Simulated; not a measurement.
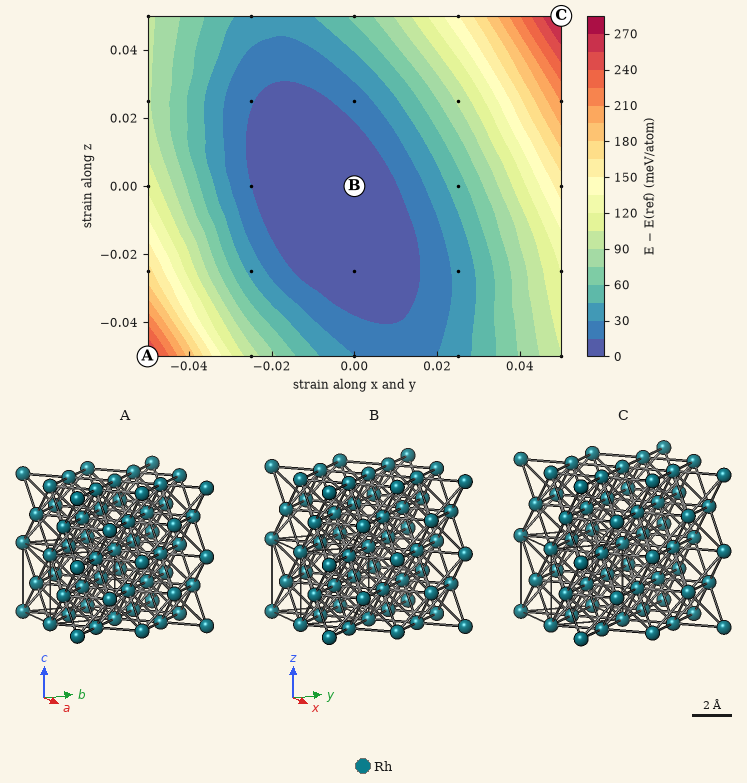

Solid Rh (Fm-3m): the cell is strained equally along x and y and separately along z, with the atoms kept at their fractional coordinates. x, y and z are the Cartesian axes of the input. The map is interpolated between the computed points (dots). The lettered frames are marked on it. The picture is a ball-and-stick view of the conventional cell (4 times the calculation's cell), repeated 2 × 2 × 2 with one cell outlined, seen slightly off an axis. Lengths and directions refer to the drawn axes.

All numbers below come from an electronic-structure code, DFT PBEsol, scalar-relativistic, plane waves, PAW. (plane-wave cutoff 420 eV; k-point mesh 22 × 22 × 22; occupations gaussian; smearing width 0.15 eV; no spin polarisation). Energies (free energies at the smearing named) are counted from the cell as listed in its source, which wasn't relaxed.

Describe the energy landscape.

In pairs of (strain along x and y; strain along z): the lowest computed point lies at (0.000, 0.000) (0.0 meV/atom), the highest at (0.050, 0.050) (279.0 meV/atom). The valley is tilted: raising the in-plane strain is made harder by raising the strain along z. Over the ranges scanned the energy rises more along the first axis, the in-plane strain. The pressure runs from −31.6 GPa at (0.050, 0.050) to 56.5 GPa at (−0.050, −0.050). The frames lie at A (−0.050, −0.050): 260.3 meV/atom, B (0.000, 0.000): 0.0 meV/atom, C (0.050, 0.050): 279.0 meV/atom.

Cost: 25 of the runs behind this (PBEsol single point) needed 1.9 to 8.1 s of wall time each (median 5.2 s), on one thread of Intel Xeon Platinum 8488C (Sapphire Rapids). Launch command: `dft run input.yaml --threads 1 --pin off --max-ram 2560MiB --backend cpu --events-out ev --progress --plain --runs-dir out`. The hosts were shared, so the times are rough. The program was a development build.
